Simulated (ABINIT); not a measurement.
# Run report: TaN, single-point calculation

TaN (2 atoms in the cell), computed with Kohn-Sham DFT of a periodic cell, PBE, JTH PAW PBE v2.0, no spin polarisation (ABINIT 10.8.3).

The structure derives from a Materials Project entry.

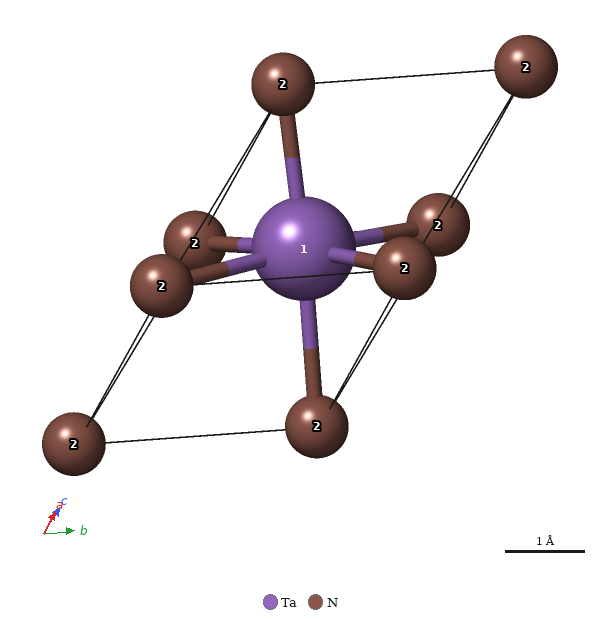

**Figure 1.** The structure (ball-and-stick view of the cell of the calculation, seen at an oblique angle; atoms are numbered from 1 in the order of the input).

Results in brief:

| quantity | value |
| --- | --- |
| outcome | converged |
| space group (tolerance 0.01 Å) | P1 (1) |
| electrons treated | 18 |
| free energy | −1879.2687 eV |
| Fermi energy | 6.131 eV |
| gap on the k-point mesh | none (metallic) |
| pressure | 0.26 GPa |
| largest force (length of the vector) | 0.837 eV/Å |
| hardware | 1 thread of Arm Neoverse V2, 24 GiB of memory available, shared host |
| wall time | 4.4 min |
| peak memory | 0.33 GiB |

Remarks:

Spin–orbit coupling is left out, which matters for Ta.

The input:
```
# Pseudopotentials
pp_dirpath "./"
pseudos "Ta.GGA_PBE-JTH.xml, N.GGA_PBE-JTH.xml"

# Structure
acell 3.1272829774 3.1272829774 3.1272829774 Angstrom
rprim
     0.0000000000     0.7071067812     0.7071067812
     0.7071067812     0.0000000000     0.7071067812
     0.7071067812     0.7071067812     0.0000000000
ntypat 2
znucl 73 7
natom 2
typat 1 2
xred
     0.5135260000     0.4842130000     0.5289790000
    -0.0129020000    -0.0147020000     0.0156950000
chkprim 0
chksymtnons 0
tolsym 1.0e-6

# Plane-wave basis
ecut 26.0
pawecutdg 48.0

# k points
kptopt 1
ngkpt 10 10 10
nshiftk 1
shiftk 0.0 0.0 0.0

# Exchange and correlation
ixc 11

# Bands and occupations
nband 13
occopt 3
tsmear 0.05 eV

# SCF cycle
nstep 100
tolvrs 1.0e-9

# Output
iomode 3
prtwf 0
prteig 0
prtebands 0
prtden 1
prtvha 1
prtvclmb 1
prtpot 1
```

Command:
```bash
abinit run.abi > log 2>&1
```

Log:
```
.Version 10.8.3 of ABINIT
 Symmetries : space group P1 (#  1); Bravais aP (primitive triclinic)
================================================================================
 Values of the parameters that define the memory need of the present run
     intxc =       0    ionmov =       0      iscf =      17    lmnmax =      18
     lnmax =       6     mgfft =      30  mpssoang =       3    mqgrid =    3001
     natom =       2  nloc_mem =       2    nspden =       1   nspinor =       1
    nsppol =       1      nsym =       1    n1xccc =       1    ntypat =       2
    occopt =       3   xclevel =       2
       mpw =         938          nfft =       27000          nkpt =         504
 PAW method is used; the additional fine FFT grid is defined by:
   mgfftf=        40    nfftf =     64000
================================================================================
================================================================================

--------------------------------------------------------------------------------
------------- Echo of variables that govern the present computation ------------
--------------------------------------------------------------------------------
 -outvars: echo values of preprocessed input variables --------
            acell      5.9097083455E+00  5.9097083455E+00  5.9097083455E+00 Bohr
              amu      1.80947900E+02  1.40067400E+01
          chkprim           0
      chksymtnons           0
             ecut      2.60000000E+01 Hartree
                       outvar_i_n : Printing only first  50 k-points.
              ixc          11
                       outvar_i_n : Printing only first  50 k-points.
         kptrlatt       10    0    0      0   10    0      0    0   10
          kptrlen      5.90970835E+01
            natom           2
            nband          13
            ngfft          30      30      30
          ngfftdg          40      40      40
             nkpt         504
            nstep         100
             nsym           1
           ntypat           2
                       prtocc : prtvol=0, do not print more k-points.
           occopt           3
        pawecutdg      4.80000000E+01 Hartree
         pawxcdev           0
        prtebands           0
           prteig           0
           prtpot           1
         prtvclmb           1
           prtvha           1
            prtwf           0
            rprim      0.0000000000E+00  7.0710678120E-01  7.0710678120E-01
                       7.0710678120E-01  0.0000000000E+00  7.0710678120E-01
                       7.0710678120E-01  7.0710678120E-01  0.0000000000E+00
          spgroup           1
           tolsym      1.00000000E-06
           tolvrs      1.00000000E-09
           tsmear      1.83746611E-03 Hartree
            typat      1  2
           useylm           1
                       outvars : Printing only first  50 k-points.
           xangst      2.2404947731E+00  2.3053152842E+00  2.2063231987E+00
                       2.1958437391E-03  6.1762251391E-03 -6.1041360093E-02
            xcart      4.2339215076E+00  4.3564145209E+00  4.1693465909E+00
                       4.1495432821E-03  1.1671374005E-02 -1.1535145293E-01
             xred      5.1352600000E-01  4.8421300000E-01  5.2897900000E-01
                      -1.2902000000E-02 -1.4702000000E-02  1.5695000000E-02
            znucl       73.00000    7.00000

================================================================================

 chkinp: Checking input parameters for consistency.

================================================================================
== DATASET  1 ==================================================================

--- !DatasetInfo
iteration_state: {dtset: 1, }
dimensions: {natom: 2, nkpt: 504, mband: 13, nsppol: 1, nspinor: 1, nspden: 1, mpw: 938, }
cutoff_energies: {ecut:  26.0, pawecutdg:  48.0, }
electrons: {nelect:   1.80000000E+01, charge:   0.00000000E+00, occopt:   3.00000000E+00, tsmear:   1.83746611E-03, }
meta: {optdriver: 0, ionmov: 0, optcell: 0, iscf: 17, paral_kgb: 0, }
...

 Exchange-correlation functional for the present dataset will be:
  GGA: Perdew-Burke-Ernzerhof functional - ixc=11
  J.P.Perdew, K.Burke, M.Ernzerhof, PRL 77, 3865 (1996)

 Real(R)+Recip(G) space primitive vectors, cartesian coordinates (Bohr,Bohr^-1):
 R(1)=  0.0000000  4.1787948  4.1787948  G(1)= -0.1196517  0.1196517  0.1196517
 R(2)=  4.1787948  0.0000000  4.1787948  G(2)=  0.1196517 -0.1196517  0.1196517
 R(3)=  4.1787948  4.1787948  0.0000000  G(3)=  0.1196517  0.1196517 -0.1196517
 Unit cell volume ucvol=  1.4594296E+02 bohr^3
 Angles (23,13,12)=  6.00000000E+01  6.00000000E+01  6.00000000E+01 degrees

 Coarse grid specifications (used for wave-functions):

 getcut: wavevector=  0.0000  0.0000  0.0000  ngfft=  30  30  30
         ecut(hartree)=     26.000   => boxcut(ratio)=   2.21404

 getcut : COMMENT -
  Note that boxcut > 2.2 ; recall that boxcut=Gcut(box)/Gcut(sphere) = 2
  is sufficient for exact treatment of convolution.
  Such a large boxcut is a waste : you could raise ecut
  e.g. ecut=   31.862819 Hartrees makes boxcut=2

 Fine grid specifications (used for densities):

 getcut: wavevector=  0.0000  0.0000  0.0000  ngfft=  40  40  40
         ecut(hartree)=     48.000   => boxcut(ratio)=   2.17024

--- Pseudopotential description ------------------------------------------------
- pspini: atom type   1  psp file is ./Ta.GGA_PBE-JTH.xml
 Pseudopotential format is: paw10
 basis_size (lnmax)=  6 (lmn_size= 18), orbitals=   0   0   1   1   2   2
 Spheres core radius: rc_sph= 2.41973345
 Shapefunction is SIN type: shapef(r)=[sin(pi*r/rshp)/(pi*r/rshp)]**2
 Radius for shape functions =  2.11065461
 Compensation charge density is not taken into account in XC energy/potential

- pspini: atom type   2  psp file is ./N.GGA_PBE-JTH.xml
 Pseudopotential format is: paw10
 basis_size (lnmax)=  4 (lmn_size=  8), orbitals=   0   0   1   1
 Spheres core radius: rc_sph= 1.20497474
 Shapefunction is SIN type: shapef(r)=[sin(pi*r/rshp)/(pi*r/rshp)]**2
 Radius for shape functions =  1.00243812
 Compensation charge density is not taken into account in XC energy/potential

   1.44004365E+03                                ecore*ucvol(ha*bohr**3)
--------------------------------------------------------------------------------

================================================================================

--- !BeginCycle
iteration_state: {dtset: 1, }
solver: {iscf: 17, nstep: 100, nline: 4, wfoptalg: 10, }
tolerances: {tolvrs: 1.00E-09, }
...

     iter   Etot(hartree)      deltaE(h)  residm     nres2
 ETOT  1  -65.511794502753    -6.551E+01 2.197E+01 1.462E+01
 ETOT  2  -69.269386644255    -3.758E+00 4.379E-01 1.097E+02
 ETOT  3  -69.136843390352     1.325E-01 1.276E-01 4.311E+01
 ETOT  4  -69.061175962041     7.567E-02 1.155E-01 1.469E+00
 ETOT  5  -69.084947855503    -2.377E-02 2.364E-02 1.303E+01
 ETOT  6  -69.059604350935     2.534E-02 5.711E-02 8.421E-01
 ETOT  7  -69.062120440600    -2.516E-03 1.100E-02 5.197E-01
 ETOT  8  -69.061883035300     2.374E-04 5.540E-03 3.330E-02
 ETOT  9  -69.061926997742    -4.396E-05 5.675E-03 6.814E-02
 ETOT 10  -69.061852154700     7.484E-05 7.300E-03 8.609E-03
 ETOT 11  -69.061854680985    -2.526E-06 1.620E-03 2.899E-03
 ETOT 12  -69.061851837961     2.843E-06 2.196E-03 3.802E-05
 ETOT 13  -69.061851944812    -1.069E-07 3.283E-03 4.288E-05
 ETOT 14  -69.061851936673     8.139E-09 2.761E-03 5.018E-05
 ETOT 15  -69.061851902570     3.410E-08 2.973E-03 1.542E-07
 ETOT 16  -69.061851903145    -5.753E-10 2.059E-03 1.447E-07
 ETOT 17  -69.061851902977     1.687E-10 1.602E-03 2.815E-08
 ETOT 18  -69.061851902984    -7.262E-12 9.053E-04 1.199E-09
 ETOT 19  -69.061851902982     2.061E-12 6.684E-04 1.948E-10

 At SCF step   19       nres2   =  1.95E-10 < tolvrs=  1.00E-09 =>converged.

 Cartesian components of stress tensor (hartree/bohr^3)
  sigma(1 1)=  3.21828249E-05  sigma(3 2)=  1.09902885E-05
  sigma(2 2)= -5.86521856E-05  sigma(3 1)=  2.61714848E-06
  sigma(3 3)= -3.77501085E-07  sigma(2 1)=  6.09977223E-06

--- !ResultsGS
iteration_state: {dtset: 1, }
comment   : Summary of ground state results
lattice_vectors:
- [  0.0000000,   4.1787948,   4.1787948, ]
- [  4.1787948,   0.0000000,   4.1787948, ]
- [  4.1787948,   4.1787948,   0.0000000, ]
lattice_lengths: [   5.90971,    5.90971,    5.90971, ]
lattice_angles: [ 60.000,  60.000,  60.000, ] # degrees, (23, 13, 12)
lattice_volume:   1.4594296E+02
convergence: {deltae:  2.061E-12, res2:  1.948E-10, residm:  6.684E-04, diffor: null, }
etotal    :  -6.90618519E+01
entropy   :   0.00000000E+00
fermie    :   2.25301593E-01
cartesian_stress_tensor: # hartree/bohr^3
- [  3.21828249E-05,   6.09977223E-06,   2.61714848E-06, ]
- [  6.09977223E-06,  -5.86521856E-05,   1.09902885E-05, ]
- [  2.61714848E-06,   1.09902885E-05,  -3.77501085E-07, ]
pressure_GPa:   2.6329E-01
xred      :
- [  5.1353E-01,   4.8421E-01,   5.2898E-01, Ta]
- [ -1.2902E-02,  -1.4702E-02,   1.5695E-02,  N]
cartesian_forces: # hartree/bohr
- [ -4.05212859E-03,  -1.32687668E-02,  -8.51607064E-03, ]
- [  4.05212859E-03,   1.32687668E-02,   8.51607064E-03, ]
force_length_stats: {min:   1.62789244E-02, max:   1.62789244E-02, mean:   1.62789244E-02, }
...

 Integrated electronic density in atomic spheres:
 ------------------------------------------------
 Atom  Sphere_radius  Integrated_density
    1        2.41973         10.71083734
    2        1.20497          2.59497497

================================================================================

 ----iterations are completed or convergence reached----

 Mean square residual over all n,k,spin=   42.865E-08; max=  66.838E-05
 reduced coordinates (array xred) for    2 atoms
       0.513526000000      0.484213000000      0.528979000000
      -0.012902000000     -0.014702000000      0.015695000000
 rms dE/dt=  7.3677E-02; max dE/dt=  9.1002E-02; dE/dt below (all hartree)
    1       0.091001895656      0.052612356758      0.071921969327
    2      -0.091066837387     -0.052427495531     -0.072838967658

 cartesian coordinates (angstrom) at end:
    1      2.24049477306754     2.30531528416803     2.20632319874775
    2      0.00219584373905     0.00617622513914    -0.06104136009340

 cartesian forces (hartree/bohr) at end:
    1     -0.00405212858783    -0.01326876682819    -0.00851607063707
    2      0.00405212858783     0.01326876682819     0.00851607063707
 frms,max,avg= 9.3986414E-03 1.3268767E-02   3.992E-05  6.980E-05 -6.203E-05 h/b

 cartesian forces (eV/Angstrom) at end:
    1     -0.20836882980743    -0.68230742362945    -0.43791395922940
    2      0.20836882980743     0.68230742362945     0.43791395922940
 frms,max,avg= 4.8329757E-01 6.8230742E-01   2.053E-03  3.590E-03 -3.190E-03 e/A
 length scales=  5.909708345499  5.909708345499  5.909708345499 bohr
              =  3.127282977400  3.127282977400  3.127282977400 angstroms
 Fermi (or HOMO) energy (hartree) =   0.22530   Average Vxc (hartree)=  -0.48885
 Eigenvalues (hartree) for nkpt= 504  k points:
 kpt#   1, nband= 13, wtk=  0.00100, kpt=  0.0000  0.0000  0.0000 (reduced coord)
  -2.33212   -1.09097   -1.09069   -1.09057   -0.46264    0.07392    0.07614    0.07810
   0.14979    0.15789    0.16317    0.23098    0.23740
      occupation numbers for kpt#   1
   2.00000    2.00000    2.00000    2.00000    2.00000    2.00000    2.00000    2.00000
   2.00000    2.00000    2.00000    0.08683    0.00275
 prteigrs : prtvol=0 or 1, do not print more k-points.

--- !EnergyTerms
iteration_state     : {dtset: 1, }
comment             : Components of total free energy in Hartree
kinetic             :  1.20421928836985E+01
hartree             :  8.16543755911951E+00
xc                  : -1.09212958372483E+01
Ewald energy        : -6.16496349980463E+01
psp_core            :  9.86716770708290E+00
local_psp           : -1.14908815541202E+01
PAW spherical_terms : -1.50746314089120E+01
internal            : -6.90616456484259E+01
'-kT*entropy'       : -2.03949372487666E-04
total_energy        : -6.90618495977984E+01
total_energy_eV     : -1.87926866426754E+03
...

--- !EnergyTermsDC
iteration_state     : {dtset: 1, }
comment             : '"Double-counting" decomposition of free energy'
band_energy         : -1.19303244009784E+01
Ewald energy        : -6.16496349980463E+01
psp_core            :  9.86716770708290E+00
xc_dc               : -1.18068217773906E+01
PAW spherical_terms :  6.45796551572304E+00
internal            : -6.90616479536094E+01
'-kT*entropy'       : -2.03949372487666E-04
total_energy_dc     : -6.90618519029819E+01
total_energy_dc_eV  : -1.87926872699478E+03
...

--- !EnergyTermsWithPAWCore
iteration_state     : {dtset: 1, }
comment             : 'Components of total free energy, including PAW core contributions'
Total energy        : -1.56597383659039E+04
Total energy DC     : -1.56597383682091E+04
Total energy (eV)   : -4.26123189185619E+05
Total energy DC (eV): -4.26123189248347E+05
...

 Cartesian components of stress tensor (hartree/bohr^3)
  sigma(1 1)=  3.21828249E-05  sigma(3 2)=  1.09902885E-05
  sigma(2 2)= -5.86521856E-05  sigma(3 1)=  2.61714848E-06
  sigma(3 3)= -3.77501085E-07  sigma(2 1)=  6.09977223E-06

-Cartesian components of stress tensor (GPa)         [Pressure=  2.6329E-01 GPa]
- sigma(1 1)=  9.46851399E-01  sigma(3 2)=  3.23345452E-01
- sigma(2 2)= -1.72560688E+00  sigma(3 1)=  7.69991667E-02
- sigma(3 3)= -1.11064654E-02  sigma(2 1)=  1.79461495E-01

== END DATASET(S) ==============================================================
================================================================================

 -outvars: echo values of variables after computation  --------
            acell      5.9097083455E+00  5.9097083455E+00  5.9097083455E+00 Bohr
           etotal     -6.9061851903E+01
            fcart     -4.0521285878E-03 -1.3268766828E-02 -8.5160706371E-03
                       4.0521285878E-03  1.3268766828E-02  8.5160706371E-03
            rprim      0.0000000000E+00  7.0710678120E-01  7.0710678120E-01
                       7.0710678120E-01  0.0000000000E+00  7.0710678120E-01
                       7.0710678120E-01  7.0710678120E-01  0.0000000000E+00
           strten      3.2182824924E-05 -5.8652185627E-05 -3.7750108463E-07
                       1.0990288539E-05  2.6171484820E-06  6.0997722347E-06
           xangst      2.2404947731E+00  2.3053152842E+00  2.2063231987E+00
                       2.1958437391E-03  6.1762251391E-03 -6.1041360093E-02
             xred      5.1352600000E-01  4.8421300000E-01  5.2897900000E-01
                      -1.2902000000E-02 -1.4702000000E-02  1.5695000000E-02
 Calculation completed.
```

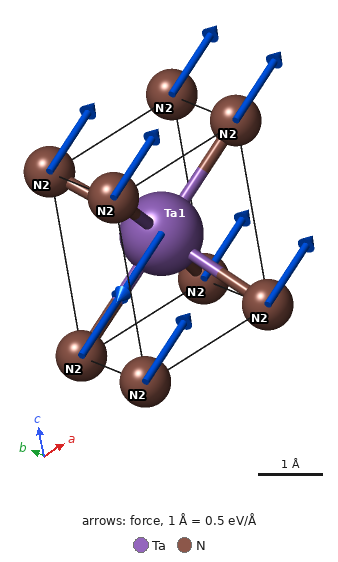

**Figure 2.** Forces on the atoms as blue arrows (ball-and-stick view of the cell of the calculation, seen slightly off an axis; atoms are numbered from 1 in the order of the input). The largest act on Ta1 (0.84 eV/Å); N2 (0.84 eV/Å). The geometry is not a stationary point of this energy.
